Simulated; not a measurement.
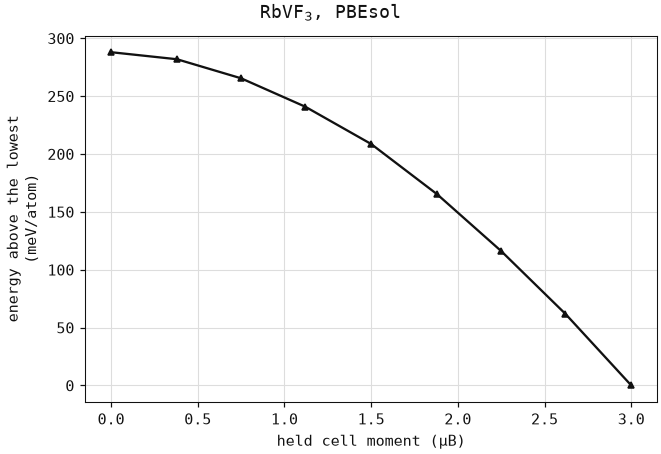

The plot gives the computed energy above the lowest against held cell moment for RbVF₃, space group Pm-3m (No. 221).

Structure:
```
CELL_PARAMETERS angstrom
4.18200 0.00000 0.00000
0.00000 4.18200 0.00000
0.00000 0.00000 4.18200
ATOMIC_POSITIONS crystal
Rb 0.00000 0.00000 0.00000
V 0.50000 0.50000 0.50000
F 0.50000 0.50000 0.00000
F 0.00000 0.50000 0.50000
F 0.50000 0.00000 0.50000
```

Computed with an electronic-structure code: fixed-spin-moment curve at fixed atoms: the total collinear moment of the cell is held, energies count from the lowest point of the curve, pressure is positive in compression; plane-wave DFT of a periodic cell. Level: PBEsol, collinear spin.

cell charge 0 e; exact exchange fraction 0; potentials PAW default; wave cutoff 420 eV; k mesh 8x8x8; k shift none; occupation rule Gaussian; occupation width 0.02 eV.

From this curve and the settings, what does the calculation give for the pressure and largest site moment at the same points?

The pressure rises from −5.475 GPa at held cell moment 0.00 μB to −1.640 GPa at 3.00 μB. The largest site moment rises from 0.000 μB at held cell moment 0.00 μB to 2.219 μB at 3.00 μB.

```tsv
held cell moment (μB)	pressure (GPa)	largest site moment (μB)
0.00	-5.475	0.000
0.38	-5.446	0.287
0.75	-5.332	0.566
1.12	-5.102	0.844
1.50	-4.694	1.128
1.88	-4.211	1.409
2.25	-3.562	1.682
2.62	-2.704	1.951
3.00	-1.640	2.219
```

Caveats: one run started without moments.

Timing: 9 timed runs behind this (PBEsol single point; inputs of 5 atoms) took 5.8 to 12 s of wall time each (median 11 s), on one thread of Arm Neoverse V1. Launch command: `dft run input.yaml --threads 1 --pin off --max-ram 2560MiB --backend cpu --events-out ev --progress --plain --runs-dir out`. The hosts were shared, and the program was a development build.
